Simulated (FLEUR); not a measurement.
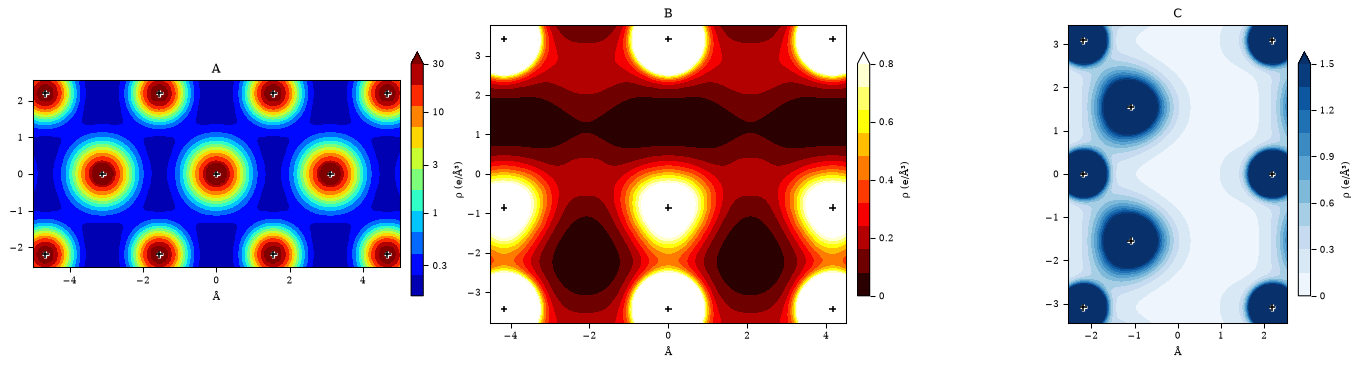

The electron density of 3 systems, each on a plane through atoms (crosses mark nuclei in the plane).

The calculation used FLEUR, Kohn-Sham DFT of a periodic cell, PBE, all-electron.

System 1: InP, the (010) plane of the conventional cell. Space group P6₃mc; a structure from a database of computed crystals, not necessarily the ambient phase.

```xyz
4
Lattice="4.1681 0.0000 0.0000 -2.0841 3.6097 0.0000 0.0000 0.0000 6.8400" Properties=species:S:1:pos:R:3 pbc="T T T"
In    0.0000    2.4065    0.0014
In    2.0841    1.2032    3.4214
P     0.0000    2.4065    2.5636
P     2.0841    1.2032    5.9836
```

System 2: MnPd, the (11̄0) plane of the conventional cell. Space group Pm-3m; a structure from a database of computed crystals, not necessarily the ambient phase; spin-polarised.

System 3: AlN, the (101) plane of the conventional cell. Space group F-43m; a structure from a database of computed crystals, not necessarily the ambient phase.

```
Al N
1.0
     4.36799    0.00000    0.00000
     0.00000    0.00000   -4.36799
     0.00000    4.36799    0.00000
Al N
4 4
Direct
  0.50000 0.50000 0.00000
  0.00000 0.50000 0.50000
  0.00000 0.00000 0.00000
  0.50000 0.00000 0.50000
  0.25000 0.75000 0.25000
  0.75000 0.75000 0.75000
  0.75000 0.25000 0.25000
  0.25000 0.25000 0.75000
```

Which map belongs to which system?

Panel A is system 2, MnPd: the plane holds Pd and Mn. Mn–Pd (2.69 Å): the density is about 0.29 e/Å³ at the midpoint. Panel B is system 1, InP: the plane holds In and P. In–P (2.56 Å): the density is about 0.44 e/Å³ at the midpoint. Panel C is system 3, AlN: the plane holds Al and N. Al–N (1.89 Å): ρ at the midpoint is about 0.7 e/Å³.

Time and hardware: 3 timed runs behind this (PBE single point; inputs of 2 to 4 atoms) took 23 s to 3.9 min of wall time each, on one thread of Intel Xeon 6975P-C (Granite Rapids) or Intel Xeon Platinum 8488C (Sapphire Rapids). Launch command: `inpgen -f crystal.txt -profile fastHighL; fleur`. The hosts were shared with other jobs, which can slow a run.
